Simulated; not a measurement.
Run report: In$_{16}$SbO$_{23}$ (charge −1), field-gradient calculation (part 1 of 2)

The run: field-gradient calculation of In$_{16}$SbO$_{23}$ (defect cell, 40 atoms in the cell, total charge −1). Method and program: DFT, PBE, plane waves, PAW, no spin polarisation.

The structure derives from an entry of the Crystallography Open Database.

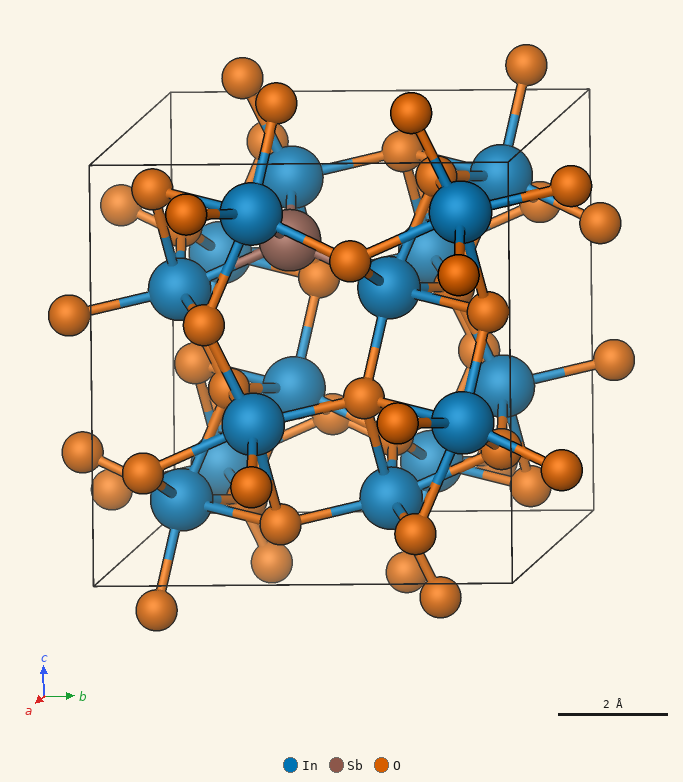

Fig. 1: The structure as given in the input (ball-and-stick view of the cell of the calculation, seen slightly off an axis; bonded neighbours outside the cell are drawn too).

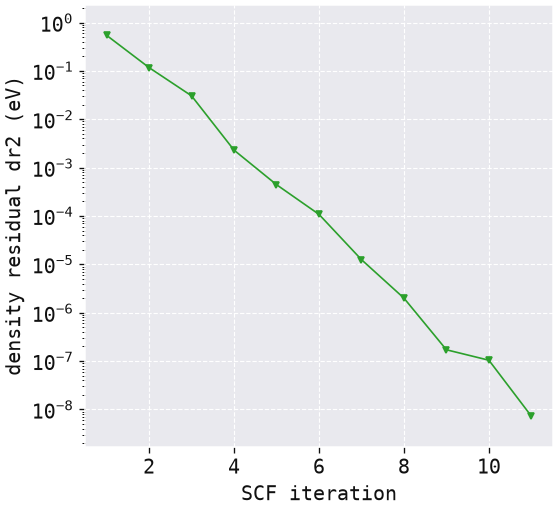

Fig. 2: Convergence of the self-consistent field: density residual dr2 against the SCF iteration. The residual falls at every step.

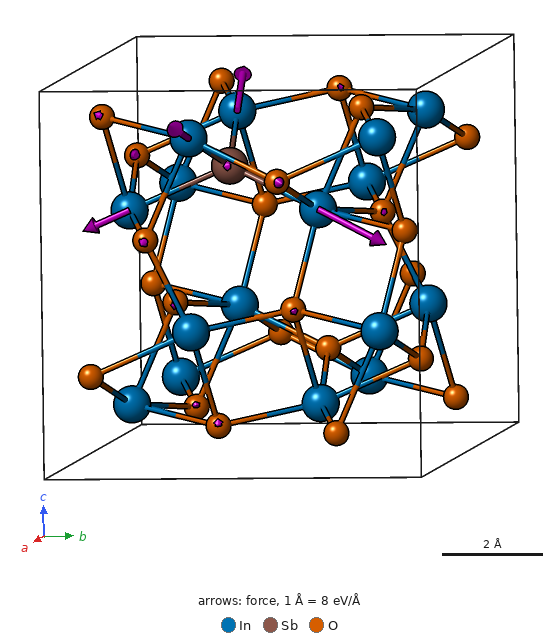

Fig. 3: Forces on the atoms as pink arrows (ball-and-stick view of the cell of the calculation, seen slightly off an axis); the smallest are left out. The largest act on In9, In14 (13.32 eV/Å); In3, In7 (8.64 eV/Å). Atoms are counted from 1 in the order of the input and aren't labelled in the picture. The geometry is not a stationary point of this energy.

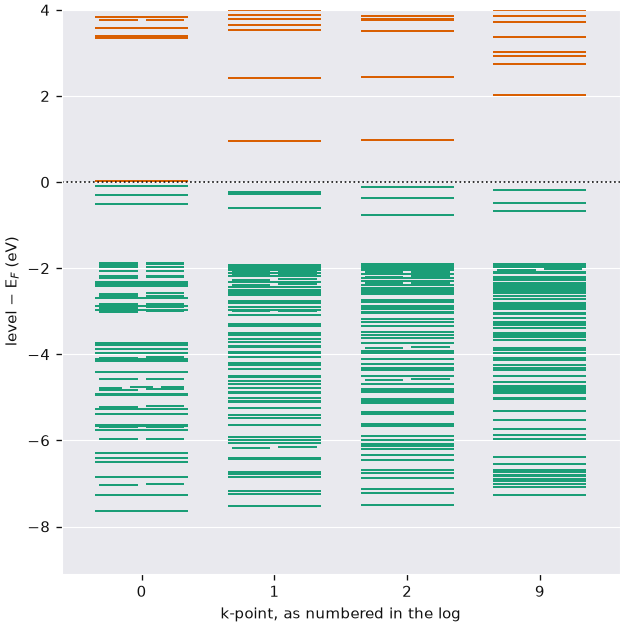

Fig. 4: Kohn–Sham levels near the Fermi level (dotted) at the few k-points that the log prints; levels within 0.02 eV of each other stand side by side. Among these points the highest filled and lowest empty levels are 0.13 eV apart; the gap on the full mesh, 0.06 eV, has an edge at a point that isn't printed.

The input and output of the run follow.

## Input
```yaml
crystal:
  lattice:
    - [-5.487, -3.167920927, 4.8366666667]
    - [5.487, -3.167920927, 4.8366666667]
    - [0.0, 6.335841854, 4.8366666667]
  atoms:
    - { symbol: In, position: [0.35731, 0.35731, 0.35731] }
    - { symbol: In, position: [0.85731, 0.85731, 0.35731] }
    - { symbol: In, position: [0.85731, 0.35731, 0.85731] }
    - { symbol: In, position: [0.35731, 0.85731, 0.85731] }
    - { symbol: In, position: [0.14269, 0.14269, 0.14269] }
    - { symbol: In, position: [0.64269, 0.64269, 0.14269] }
    - { symbol: In, position: [0.64269, 0.14269, 0.64269] }
    - { symbol: In, position: [0.14269, 0.64269, 0.64269] }
    - { symbol: In, position: [0.64269, 0.64269, 0.64269] }
    - { symbol: In, position: [0.14269, 0.14269, 0.64269] }
    - { symbol: In, position: [0.14269, 0.64269, 0.14269] }
    - { symbol: In, position: [0.64269, 0.14269, 0.14269] }
    - { symbol: In, position: [0.85731, 0.85731, 0.85731] }
    - { symbol: In, position: [0.35731, 0.35731, 0.85731] }
    - { symbol: In, position: [0.35731, 0.85731, 0.35731] }
    - { symbol: In, position: [0.85731, 0.35731, 0.35731] }
    - { symbol: Sb, position: [0.601, 0.399, 0.75] }
    - { symbol: O, position: [0.101, 0.899, 0.75] }
    - { symbol: O, position: [0.101, 0.399, 0.25] }
    - { symbol: O, position: [0.601, 0.899, 0.25] }
    - { symbol: O, position: [0.75, 0.601, 0.399] }
    - { symbol: O, position: [0.25, 0.101, 0.399] }
    - { symbol: O, position: [0.25, 0.601, 0.899] }
    - { symbol: O, position: [0.75, 0.101, 0.899] }
    - { symbol: O, position: [0.399, 0.75, 0.601] }
    - { symbol: O, position: [0.899, 0.25, 0.601] }
    - { symbol: O, position: [0.899, 0.75, 0.101] }
    - { symbol: O, position: [0.399, 0.25, 0.101] }
    - { symbol: O, position: [0.399, 0.601, 0.25] }
    - { symbol: O, position: [0.899, 0.101, 0.25] }
    - { symbol: O, position: [0.899, 0.601, 0.75] }
    - { symbol: O, position: [0.399, 0.101, 0.75] }
    - { symbol: O, position: [0.25, 0.399, 0.601] }
    - { symbol: O, position: [0.75, 0.899, 0.601] }
    - { symbol: O, position: [0.75, 0.399, 0.101] }
    - { symbol: O, position: [0.25, 0.899, 0.101] }
    - { symbol: O, position: [0.601, 0.25, 0.399] }
    - { symbol: O, position: [0.101, 0.75, 0.399] }
    - { symbol: O, position: [0.101, 0.25, 0.899] }
    - { symbol: O, position: [0.601, 0.75, 0.899] }
total_charge: -1
kpoints:
  mp_grid: { grid: [3, 3, 3] }
scf:
  occupations: { method: methfessel_paxton, width: 0.001 }
  n_extra_bands: 16
hamiltonian:
  xc: pbe
  pseudopotentials: { kind: paw }
output:
  forces: true
  stress: true
  populations: true
  efg:
    quadrupole_moments_barn: { In: 0.772, Sb: -0.543, O: -0.02558 }
    contact_densities: true
```

Run as:
```bash
dft run input.yaml --threads 4 --pin off --max-ram 8192MiB --backend cpu --events-out ev --progress --plain --runs-dir out
```

## The program's output
```
scf.n_extra_bands = 16 over 181 filled bands (N_el = 362.0): the run solves 197 bands
In, Sb: output.efg is read without spin–orbit coupling, which moves field gradients at and beside such atoms by some per cent and up to a factor of two; PAW files take it under magnetization.noncollinear and magnetization.spin_orbit
Engine: dft, x86_64-unknown-linux-gnu
Pseudopotentials: kind: paw
Pseudopotential: In, paw, valence charge 13, recommended cutoff 420 eV (normal), In.paw
Pseudopotential: Sb, paw, valence charge 15, recommended cutoff 420 eV (normal), Sb.paw
Pseudopotential: O, paw, valence charge 6, recommended cutoff 420 eV (normal), O.paw
Functional definition: PBE
  parameter kappa = 0.804
  parameter beta = 0.06672455060314922
  exchange = pbe_x(kappa = kappa, mu = beta*pi^2/3)
  correlation = pbe_c(beta = beta)
Crystal: 40 atoms, lattice volume = 504.437 Å³
Basis set: ecut = 420 eV, 9899 PW (Γ), exchange–correlation on 108×108×108 points (8 copies of the dense FFT grid, shifted against one another)
Bands: 197, of which v1, the nominal top of the filled ones, is band 181 counted from 1 (180 counted from 0)
Symmetry: 2 space group operations
Space group: C2 (ITA 5), of the structure as read, at distance tolerance 8.0e-5 Å
k-points: 10 of 27 (time reversal used)
Non-local potential: In, projectors of the file, l = 0: 2, l = 1: 2, l = 2: 2, l = 3: 2
Non-local potential: Sb, projectors of the file, l = 0: 2, l = 1: 2, l = 2: 2, l = 3: 2
Non-local potential: O, projectors of the file, l = 0: 2, l = 1: 2, l = 2: 1
PAW form: soft (Blöchl's): semilocal exchange-correlation on the pseudo side does not see the compensation charge
PAW one-centre angular grid: In, 590 points (default); XC on 64 Gauss nodes
PAW one-centre angular grid: Sb, 590 points (default); XC on 64 Gauss nodes
PAW one-centre angular grid: O, 110 points (default); XC on 64 Gauss nodes
Initial density: superposition of atomic densities (neutral atoms scaled as one to the charged cell's electrons: chi_scale 0, normalization atom), corrected by the library's trained network
Initial wavefunctions: pseudopotential atomic-orbital guess
Functional: x = pbe(κ = 0.804, μ = 0.2195149727645171), c = pbe(β = 0.06672455060314922)
SCF iter   1: F=—  HF=-109076.275562 eV  |F-HF|=—  |Δ(HF+E_count)|=         —  Δρ=9.05e-3  dr2=5.44e-1  ethr=1.77e-3  ⟨swp⟩=6.1  Hψ=8476  notcnv=0  defer=16
preconditioner: auto → Resta (q_TF=auto, 2.582 Å⁻¹)  ε∞=5.5  [insulator: Δε(μ)=0.293 eV  Ē_g=14.795 eV  σ=0.001 eV  W_gap=1.00  n_scr=152 (ndim 8)  ℏωp=31.5 eV  f_vac=0.018  D(μ)=0.00/eV (n_scr^D=0)  ε∞_Penn≈5.5]
SCF iter   2: F=—  HF=-109076.138062 eV  |F-HF|=—  |Δ(HF+E_count)|=   1.38e-1  S|Δr|=    0.00e0  Δρ=4.07e-3  dr2=1.17e-1  ethr=1.50e-4  ⟨swp⟩=3.1  Hψ=4239  notcnv=0  defer=102
SCF iter   3: F=—  HF=-109076.103848 eV  |F-HF|=—  |Δ(HF+E_count)|=   3.42e-2  S|Δr|=    0.00e0  Δρ=2.03e-3  dr2=3.05e-2  ethr=3.24e-5  ⟨swp⟩=2.6  Hψ=3455  notcnv=0  defer=102
SCF iter   4: F=—  HF=-109076.097047 eV  |F-HF|=—  |Δ(HF+E_count)|=   6.80e-3  S|Δr|=    0.00e0  Δρ=6.50e-4  dr2=2.30e-3  ethr=8.44e-6  ⟨swp⟩=2.8  Hψ=2653  notcnv=0  defer=102
SCF iter   5: F=—  HF=-109076.096769 eV  |F-HF|=—  |Δ(HF+E_count)|=   2.79e-4  S|Δr|=    0.00e0  Δρ=2.92e-4  dr2=4.44e-4  ethr=6.35e-7  ⟨swp⟩=3.3  Hψ=3663  notcnv=0  defer=102
SCF iter   6: F=—  HF=-109076.096769 eV  |F-HF|=—  |Δ(HF+E_count)|=   6.99e-7  S|Δr|=    0.00e0  Δρ=1.44e-4  dr2=1.08e-4  ethr=1.23e-7  ⟨swp⟩=2.6  Hψ=3665  notcnv=0  defer=102
SCF iter   7: F=—  HF=-109076.096776 eV  |F-HF|=—  |Δ(HF+E_count)|=   6.23e-6  S|Δr|=    0.00e0  Δρ=5.07e-5  dr2=1.25e-5  ethr=2.99e-8  ⟨swp⟩=2.0  Hψ=3638  notcnv=0  defer=102
SCF iter   8: F=—  HF=-109076.098458 eV  |F-HF|=—  |Δ(HF+E_count)|=   1.68e-3  S|Δr|=    0.00e0  Δρ=2.06e-5  dr2=2.00e-6  ethr=3.46e-9  ⟨swp⟩=2.0  Hψ=3640  notcnv=0  defer=102
SCF iter   9: F=—  HF=-109076.098459 eV  |F-HF|=—  |Δ(HF+E_count)|=   1.36e-6  S|Δr|=    0.00e0  Δρ=5.48e-6  dr2=1.71e-7  ethr=5.52e-10  ⟨swp⟩=2.0  Hψ=2598  notcnv=0  defer=102
SCF iter  10: F=—  HF=-109076.098459 eV  |F-HF|=—  |Δ(HF+E_count)|=   1.60e-7  S|Δr|=    0.00e0  Δρ=4.81e-6  dr2=1.04e-7  ethr=2.76e-11  ⟨swp⟩=10.7  Hψ=9551  notcnv=0
SCF iter  11: F=-109076.098459 eV  HF=-109076.098459 eV  |F-HF|=6.26e-10  |Δ(HF+E_count)|=   1.19e-8  S|Δr|=    0.00e0  Δρ=1.22e-6  dr2=7.24e-9  ethr=2.76e-11  ⟨swp⟩=4.0  Hψ=6265  notcnv=0
SCF 1 converged in 11 iterations: F = -109076.098459 eV  dr2 = 7.24e-9
  greatest PAW one-centre occupation: 1.000 electrons in one spin orbital (limit 2), on the Sb atom at site 16 (counted from 0), in its partial waves of l = 2
SCF converged after 11 iterations
Stability not checked: this state was not tested for a lower state beside it, because cold or Methfessel-Paxton smearing, or corrected tetrahedra, fill the levels in a way that the test cannot read (fill_not_monotonic; see scf.lower_state_search)
Free energy (F): -109076.098459 eV
Harris-Foulkes:  -109076.098459 eV  (|F-HF|=6.26e-10)
Internal energy: -109076.098459 eV  (E = F + TS)
E sigma→0 (E₀):  -109076.098459 eV
Fermi energy:    11.497289 eV
Step filling:    the computed levels leave a gap of 0.0636 eV = 63.6 smearing widths at the electron count; against every level under it full and every level over it empty, smearing changes F+E_penalty+E_count by +0.00e0 meV and its σ→0 estimate by +0.00e0 meV
--- Per-component energies (eV) ---
  E_band       = 214.876914
  E_kinetic    = 8237.010800
  E_local      = -24592.437990  (includes V_loc(G=0)·N_el)
  E_nonlocal   = 7422.038065
  E_hartree    = 9663.637436
  E_xc         = -5291.900104
  E_vxc        = -3872.803261  (∫ρ·V_xc dr)
  E_paw        = -74783.654123  (= ΣΔE_a)
  E_vpaw       = -6306.261779  (= ΣTr[D̂ρ^β])
  E_aug_tail   = 0.055884  (compensation charges beyond the density's cutoff)
  E_ewald      = -29730.848429
  E_smearing   = -0.000000  (= −TS)
  E_closure    = 0.000000  (closes the sum)
  E_deformation_potential = -18.529744  (in the stress; not in F)
  Σ components = -109076.098459   (vs F -109076.098459, Δ=0.00e0)
--- Forces (eV/Å), atoms counted from 1 ---
  atom   1  In    -0.16844291     0.02519682     0.03434318
  atom   2  In    -0.07858397     0.00663072    -0.13179173
  atom   3  In    -6.15251152    -0.04321845     6.06018061
  atom   4  In     0.02735466    -0.18507565    -0.04576175
  atom   5  In    -0.07858397    -0.00663072     0.13179173
  atom   6  In    -0.16844291    -0.02519682    -0.03434318
  atom   7  In    -6.15251152     0.04321845    -6.06018061
  atom   8  In     0.02735466     0.18507565     0.04576175
  atom   9  In     7.02670750   -10.12368538     5.05711682
  atom  10  In    -0.03699207    -0.05766128    -0.05448373
  atom  11  In    -0.00868543    -0.13345860    -0.13334488
  atom  12  In     0.15595943    -0.03138993     0.01182992
  atom  13  In    -0.03699207     0.05766128     0.05448373
  atom  14  In     7.02670750    10.12368538    -5.05711682
  atom  15  In    -0.00868543     0.13345860     0.13334488
  atom  16  In     0.15595943     0.03138993    -0.01182992
  atom  17  Sb    -1.37337439     0.00000000     0.00000000
  atom  18  O     -0.00415006     0.00000000     0.00000000
  atom  19  O     -0.14160088    -0.06866103     0.01153153
  atom  20  O     -0.14160088     0.06866103    -0.01153153
  atom  21  O      0.13756640    -1.12080981     0.05386261
  atom  22  O      0.02187318    -0.14728992    -0.09655856
  atom  23  O      0.93876504     0.27740852     0.14617155
  atom  24  O     -1.32908486     0.96811935    -0.01815479
  atom  25  O      0.93876504    -0.27740852    -0.14617155
  atom  26  O     -1.32908486    -0.96811935     0.01815479
  atom  27  O      0.02187318     0.14728992     0.09655856
  atom  28  O      0.13756640     1.12080981    -0.05386261
  atom  29  O      0.20983300     0.00000000     0.00000000
  atom  30  O     -0.03555064     0.00000000     0.00000000
  atom  31  O     -0.09627428    -1.14601808     1.47604539
  atom  32  O     -0.09627428     1.14601808    -1.47604539
  atom  33  O      0.42151885    -0.09368774    -0.74574693
  atom  34  O      0.12454024     0.09427953    -0.15253158
  atom  35  O     -0.21635107     0.98581862     0.97160014
  atom  36  O     -0.02414300     0.20188665     0.04789448
  atom  37  O     -0.21635107    -0.98581862    -0.97160014
  atom  38  O     -0.02414300    -0.20188665    -0.04789448
  atom  39  O      0.12454024    -0.09427953     0.15253158
  atom  40  O      0.42151885     0.09368774     0.74574693
  max |Σ_I F_I| component: 1.15e-5 eV/Å
--- Stress (GPa, compression-positive) ---
       24.022475       0.000000       0.000000
        0.000000      24.390957      -5.555424
        0.000000      -5.555424      20.680524
  P = ⅓ Tr σ = 23.0313 GPa (230.313 kbar)
--- PAW observables at the nuclei: V_zz in 10²¹ V/m², potentials from the cell's mean, atoms counted from 1 ---
  atom   1  In V_zz =    +4.903195   η = 0.2115   by run symmetry: allowed   C_q = +91.5273 MHz
            electrostatic potential = -7942.470582 V   contact ρ = 1132927.943369 e/Å³
  atom   2  In V_zz =    +4.648070   η = 0.0559   by run symmetry: allowed   C_q = +86.7649 MHz
            electrostatic potential = -7942.388142 V   contact ρ = 1132928.353254 e/Å³
  atom   3  In V_zz =   -16.304321   η = 0.3008   by run symmetry: allowed   C_q = -304.3507 MHz
            electrostatic potential = -7942.597716 V   contact ρ = 1132970.639818 e/Å³
  atom   4  In V_zz =    +5.216059   η = 0.3864   by run symmetry: allowed   C_q = +97.3675 MHz
            electrostatic potential = -7942.553834 V   contact ρ = 1132930.231886 e/Å³
  atom   5  In V_zz =    +4.648070   η = 0.0559   by run symmetry: allowed   C_q = +86.7649 MHz
            electrostatic potential = -7942.388142 V   contact ρ = 1132928.353254 e/Å³
  atom   6  In V_zz =    +4.903195   η = 0.2115   by run symmetry: allowed   C_q = +91.5273 MHz
            electrostatic potential = -7942.470582 V   contact ρ = 1132927.943369 e/Å³
  atom   7  In V_zz =   -16.304321   η = 0.3008   by run symmetry: allowed   C_q = -304.3507 MHz
            electrostatic potential = -7942.597716 V   contact ρ = 1132970.639818 e/Å³
  atom   8  In V_zz =    +5.216059   η = 0.3864   by run symmetry: allowed   C_q = +97.3675 MHz
            electrostatic potential = -7942.553834 V   contact ρ = 1132930.231886 e/Å³
  atom   9  In V_zz =   -20.590382   η = 0.2451   by run symmetry: allowed   C_q = -384.3581 MHz
            electrostatic potential = -7942.486785 V   contact ρ = 1132987.564026 e/Å³
  atom  10  In V_zz =    +5.160162   η = 0.3746   by run symmetry: allowed   C_q = +96.3241 MHz
            electrostatic potential = -7942.541419 V   contact ρ = 1132931.086845 e/Å³
  atom  11  In V_zz =    +5.006337   η = 0.1318   by run symmetry: allowed   C_q = +93.4527 MHz
            electrostatic potential = -7942.432619 V   contact ρ = 1132928.942494 e/Å³
  atom  12  In V_zz =    +4.810615   η = 0.3200   by run symmetry: allowed   C_q = +89.7992 MHz
            electrostatic potential = -7942.521178 V   contact ρ = 1132929.845502 e/Å³
  atom  13  In V_zz =    +5.160162   η = 0.3746   by run symmetry: allowed   C_q = +96.3241 MHz
            electrostatic potential = -7942.541419 V   contact ρ = 1132931.086845 e/Å³
  atom  14  In V_zz =   -20.590382   η = 0.2451   by run symmetry: allowed   C_q = -384.3581 MHz
            electrostatic potential = -7942.486785 V   contact ρ = 1132987.564026 e/Å³
  atom  15  In V_zz =    +5.006337   η = 0.1318   by run symmetry: allowed   C_q = +93.4527 MHz
            electrostatic potential = -7942.432619 V   contact ρ = 1132928.942494 e/Å³
  atom  16  In V_zz =    +4.810615   η = 0.3200   by run symmetry: allowed   C_q = +89.7992 MHz
            electrostatic potential = -7942.521178 V   contact ρ = 1132929.845502 e/Å³
  atom  17  Sb V_zz =    -2.505493   η = 0.1460   by run symmetry: allowed   C_q = +32.8963 MHz
            electrostatic potential = -8413.513613 V   contact ρ = 1350069.680652 e/Å³
  atom  18  O  V_zz =    -4.221131   η = 0.4999   by run symmetry: allowed   C_q = +2.6109 MHz
            electrostatic potential = -628.577768 V   contact ρ = 2158.144226 e/Å³
  atom  19  O  V_zz =    -4.435506   η = 0.5769   by run symmetry: allowed   C_q = +2.7435 MHz
            electrostatic potential = -628.462631 V   contact ρ = 2158.037229 e/Å³
  atom  20  O  V_zz =    -4.435506   η = 0.5769   by run symmetry: allowed   C_q = +2.7435 MHz
            electrostatic potential = -628.462631 V   contact ρ = 2158.037229 e/Å³
  atom  21  O  V_zz =    -4.040669   η = 0.9462   by run symmetry: allowed   C_q = +2.4992 MHz
            electrostatic potential = -628.744567 V   contact ρ = 2158.161976 e/Å³
  atom  22  O  V_zz =    -4.365649   η = 0.5786   by run symmetry: allowed   C_q = +2.7002 MHz
            electrostatic potential = -628.518479 V   contact ρ = 2158.090547 e/Å³
  atom  23  O  V_zz =    -4.863857   η = 0.3988   by run symmetry: allowed   C_q = +3.0084 MHz
            electrostatic potential = -628.741719 V   contact ρ = 2158.134393 e/Å³
  atom  24  O  V_zz =    +4.117512   η = 0.9323   by run symmetry: allowed   C_q = -2.5468 MHz
            electrostatic potential = -628.842676 V   contact ρ = 2158.888067 e/Å³
  atom  25  O  V_zz =    -4.863857   η = 0.3988   by run symmetry: allowed   C_q = +3.0084 MHz
```

The run behind this (40 atoms in its input) needed 48 s of wall time on 4 threads of Intel Xeon Platinum 8259CL (Skylake/Cascade Lake). The host was shared with other jobs. The program was a development build.
